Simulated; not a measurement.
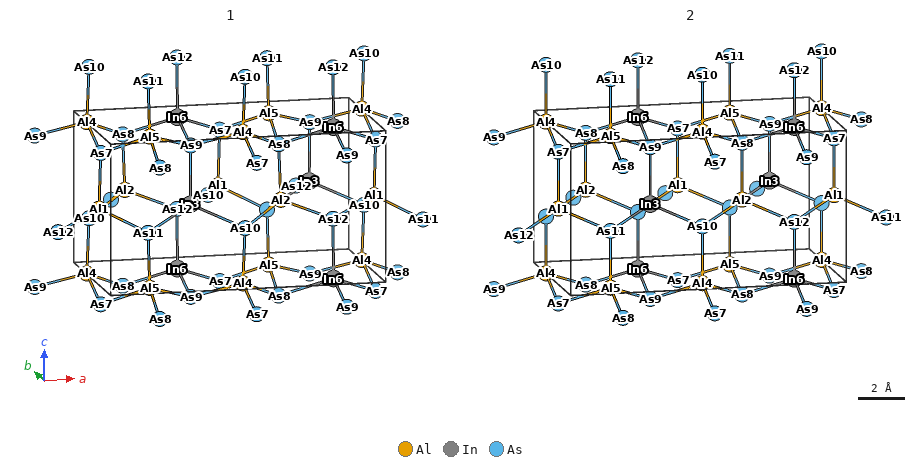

Two geometries of a crystal of Al2InAs3 (set up in Cmc2_1), drawn at one scale. One is the start of a relaxation, the other its converged end. The picture is a ball-and-stick view of the conventional cell (2 times the calculation's cell), seen slightly off an axis. Lengths and directions refer to the drawn axes.

All numbers below come from an electronic-structure code, DFT PBE, scalar-relativistic, plane waves, PAW. (plane-wave cutoff 420 eV; k-point mesh 6 × 6 × 6; occupations gaussian; smearing width 0.1 eV; no spin polarisation; cell and atoms relaxed; force threshold 0.015 eV/Å; at most 60 steps)

Question: Which geometry has the lower energy?

Answer: Structure 1 is the relaxed one. Case: 4 of 6 In sites taken by Al, cell and atoms relaxed. The largest moves relative to the cell, 0.18 Å, are those of As9 and As12. As12 goes along [0 1 1]. By element the largest moves are As 0.18 Å, In 0.04 Å, Al 0.04 Å. Cell: a 12.449 → 12.417 Å (−0.3 %), b 7.187 → 7.176 Å (−0.2 %), c 6.821 → 6.807 Å (−0.2 %). Volume −0.6 %. Some distances before and after: In3–As10 2.544 → 2.673 Å, In3–As9 2.554 → 2.670 Å, Al1–As12 2.544 → 2.474 Å, Al1–As10 2.544 → 2.479 Å. Bond angles that change, for instance: Al4–As9–Al5 109.3° → 116.4°, In3–As9–In6 109.7° → 104.0°, Al1–As11–In3 109.3° → 105.6°. The space group stays Cmc2_1 (No. 36). Over 3 accepted moves (4 points after the start) the energy falls by 54.1 meV per atom. The largest force component goes from 1.3 to 0.0022 eV/Å. The pressure goes from 0.43 to 0.01 GPa. At 1 point the geometry stayed and the basis and grid were re-selected for the new cell (energy shift of less than 0.05 meV per atom at most each time). Cost: 6.8 min on 2 threads of Arm Neoverse V1, with other jobs on the host, peak memory 1.2 GiB.
